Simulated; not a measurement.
# Calculations on P

### Relaxation

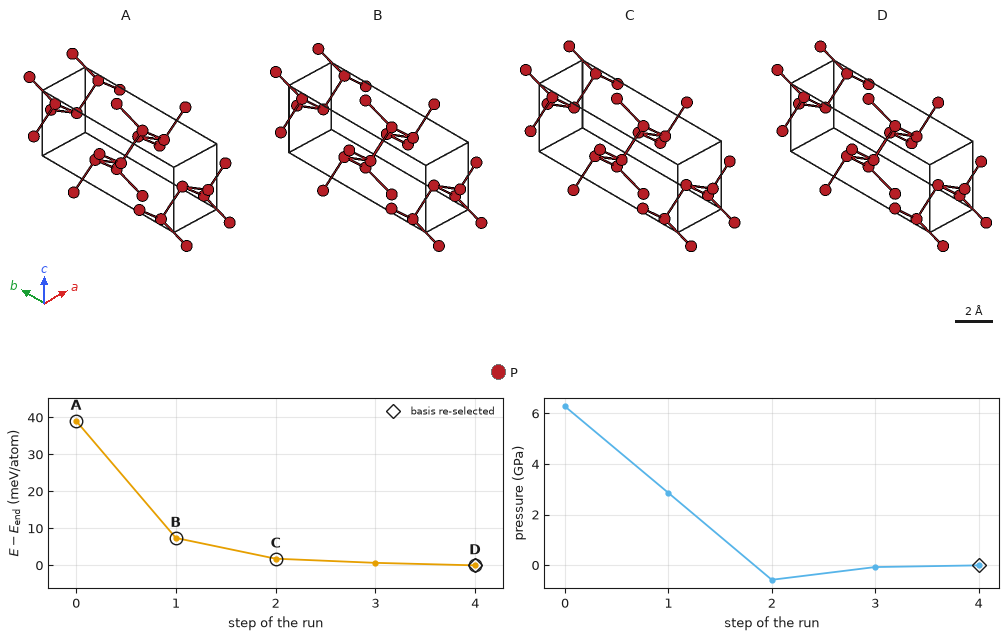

Frames of a relaxation of crystalline P (set up in Cmce) (coarse preliminary run), marked on the history of the run. The picture is a ball-and-stick view of the conventional cell (2 times the calculation's cell), seen from a free direction. Lengths and directions refer to the drawn axes.

Computed with DFT PBE, scalar-relativistic, plane waves, PAW.

Input
```yaml
crystal:
  lattice:
    - [1.655, -5.25, 0.0]
    - [1.655, 5.25, 0.0]
    - [0.0, 0.0, 4.38]
  atoms:
    - { symbol: P, position: [0.098, 0.902, 0.91] }
    - { symbol: P, position: [0.598, 0.402, 0.59] }
    - { symbol: P, position: [0.902, 0.098, 0.09] }
    - { symbol: P, position: [0.402, 0.598, 0.41] }
basis:
  ecutwfc: 420
kpoints:
  mp_grid: { grid: [6, 6, 4] }
hamiltonian:
  xc: pbe
scf:
  occupations: { method: gaussian, width: 0.1 }
output:
  forces: true
  stress: true
  eigenvalues: true
relax:
  adjacent_minimum: "off"
  f_tol: 0.05
  max_steps: 80
  cell: { stress_tol: 0.5 }
```

Launched with:
```bash
dft run input.yaml --threads 1 --pin off --max-ram 2560MiB --backend cpu --events-out ev --progress --plain --runs-dir out
```

**What happens along the run?**

The energy falls by 39.1 meV per atom in 3 accepted moves (4 points after the start). Largest force component: 0.84 eV/Å at the start, 0.0098 eV/Å at the end. Pressure: 6.28 GPa at the start and −0.01 GPa at the end. The SCF was repeated once at an unchanged geometry on a basis and grid sized afresh for the cell, which shifted the energy by 0.7 meV per atom at most. The largest moves relative to the cell, 0.034 Å, are those of P1, P2, P3 and P4. P2 goes along [0 1 −2]. The volume changes by +10.2 %, with a 3.310 → 3.319 Å (+0.3 %), b 10.500 → 11.114 Å (+5.8 %), c 4.380 → 4.547 Å (+3.8 %). Some distances before and after: P1–P2 2.169 → 2.233 Å, P1–P3 2.204 → 2.262 Å. Among the angles between lasting bonds that change: P2–P1–P2 99.5° → 96.0°. The space group stays Cmce (No. 64). Energy changes below include the shifts from bases selected anew. From step 0 to 1: P atoms move most (0.03 Å), volume +5.9 %, energy −31.7 meV per atom. From step 1 to 2: volume +4.8 %, energy −5.6 meV per atom. From step 2 to 4: volume −0.7 %, energy −1.8 meV per atom.

### Relaxation

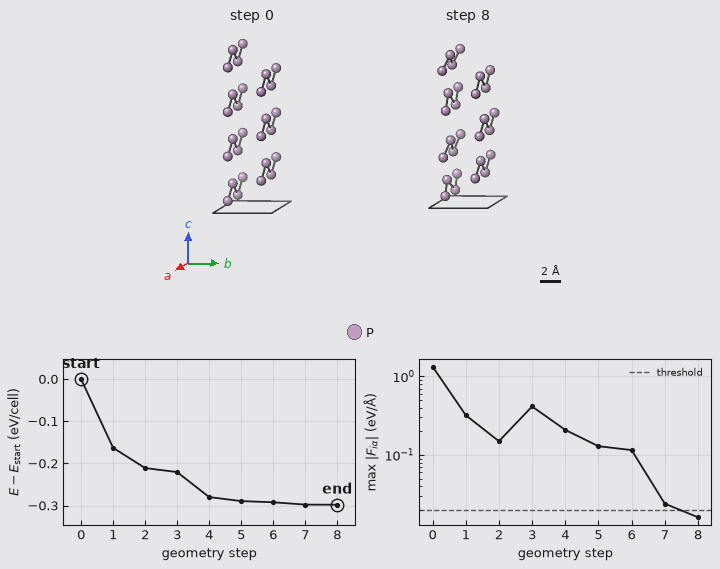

First and last geometry of a relaxation of a slab of composition P (cut from the Cmce phase), with the history of the run. A ball-and-stick model of the 2 × 1 repeat of the cell, outlined in the plane, without the vacuum, seen slightly off an axis.

Case: (0 0 1) slab, atoms relaxed. The slab is the (0 0 1) face of P.

Computed with an electronic-structure code, DFT PBE, scalar-relativistic, plane waves, PAW.

Input file:
```yaml
crystal:
  lattice:
    - [3.3104324272, 0.0, 0.0]
    - [-1.6552162136, 5.6427175612, 0.0]
    - [0.0, 0.0, 30.1657179088]
  atoms:
    - { symbol: P, position: [0.5940707834, 0.1881415669, 0.248626604] }
    - { symbol: P, position: [0.0940707834, 0.1881415669, 0.2980999607] }
    - { symbol: P, position: [0.9059292166, 0.8118584331, 0.3241721765] }
    - { symbol: P, position: [0.4059292166, 0.8118584331, 0.3736455332] }
    - { symbol: P, position: [0.5940707834, 0.1881415669, 0.3997177491] }
    - { symbol: P, position: [0.0940707834, 0.1881415669, 0.4491911058] }
    - { symbol: P, position: [0.9059292166, 0.8118584331, 0.4752633217] }
    - { symbol: P, position: [0.4059292166, 0.8118584331, 0.5247366783] }
    - { symbol: P, position: [0.5940707834, 0.1881415669, 0.5508088942] }
    - { symbol: P, position: [0.0940707834, 0.1881415669, 0.6002822509] }
    - { symbol: P, position: [0.9059292166, 0.8118584331, 0.6263544668] }
    - { symbol: P, position: [0.4059292166, 0.8118584331, 0.6758278235] }
    - { symbol: P, position: [0.5940707834, 0.1881415669, 0.7019000393] }
    - { symbol: P, position: [0.0940707834, 0.1881415669, 0.751373396] }
basis:
  ecutwfc: 420
kpoints:
  mp_grid: { grid: [11, 6, 1] }
hamiltonian:
  xc: pbe
scf:
  occupations: { method: gaussian, width: 0.05 }
output:
  forces: true
  eigenvalues: true
relax:
  adjacent_minimum: "off"
  f_tol: 0.02
  max_steps: 60
efield:
  axis: 3
  dipole_correction: true
  ramp_width: 0.04
```

Run as
```bash
dft run input.yaml --threads 1 --pin off --max-ram 2560MiB --backend cpu --events-out ev --progress --plain --runs-dir out
```

Q: Read the history and describe the run.

A: It converged. After 8 geometry steps the energy has fallen by 0.298 eV per cell of the calculation. Largest force component: 1.3 eV/Å at the start, 0.016 eV/Å at the end. The largest moves relative to the layer's centre, 0.53 Å, are those of P1 and P14. P1 goes at 16° to the normal (+c side). The lattice vectors keep their values. Some distances before and after: P13–P14 2.229 → 2.152 Å, P7–P8 2.229 → 2.219 Å, P11–P12 2.229 → 2.236 Å, P10–P11 2.264 → 2.258 Å. Among the angles between lasting bonds that change: P1–P2–P3 103.5° → 108.9°, P2–P1–P2 95.9° → 100.5°, P8–P9–P10 103.5° → 99.4°.

### A change

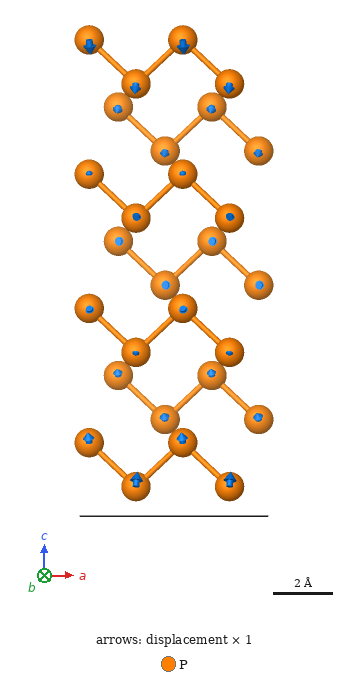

A (0 0 1) slab of P as cut from the relaxed bulk. The blue arrows show how the atoms are displaced, at true length. The picture is a ball-and-stick view of the 2 × 1 repeat of the cell, outlined in the plane, without the vacuum, seen along the b axis.

The calculation used DFT PBE, scalar-relativistic, plane waves, PAW. Set-up: plane-wave cutoff 420 eV; occupations gaussian; no spin polarisation. The k-mesh is chosen for each cell (12×12×8, 11×6×1). Smearing widths differ between the runs.

What was done to the structure, and with what result?

Answer. The atoms of the slab are relaxed at the bulk's in-plane cell. The surface energy (mean of the two faces) falls from 0.74 to 0.61 J/m². The top spacing, between the P and P planes, goes from 1.49 to 1.34 Å (−10.4 %), the bottom one (P to P) from 1.49 to 1.34 Å (−10.4 %). The lattice vectors keep their values. The largest moves relative to the layer's centre, 0.53 Å, are those of P atoms. Among the bonded contacts that change: P–P 2.229 → 2.152 to 2.239 Å, P–P 2.264 → 2.256 to 2.270 Å.

Wall time of the runs, where recorded: PBE cell relaxation (4 atoms), 15 s on one thread of Arm Neoverse V2; PBE single point (14 atoms), 70 s on one thread of Intel Xeon 6975P-C (Granite Rapids); PBE relaxation (14 atoms), 8.6 min on one thread of Intel Xeon 6975P-C (Granite Rapids). Each time covers all that its run computed. The hosts were shared, and the program was a development build.
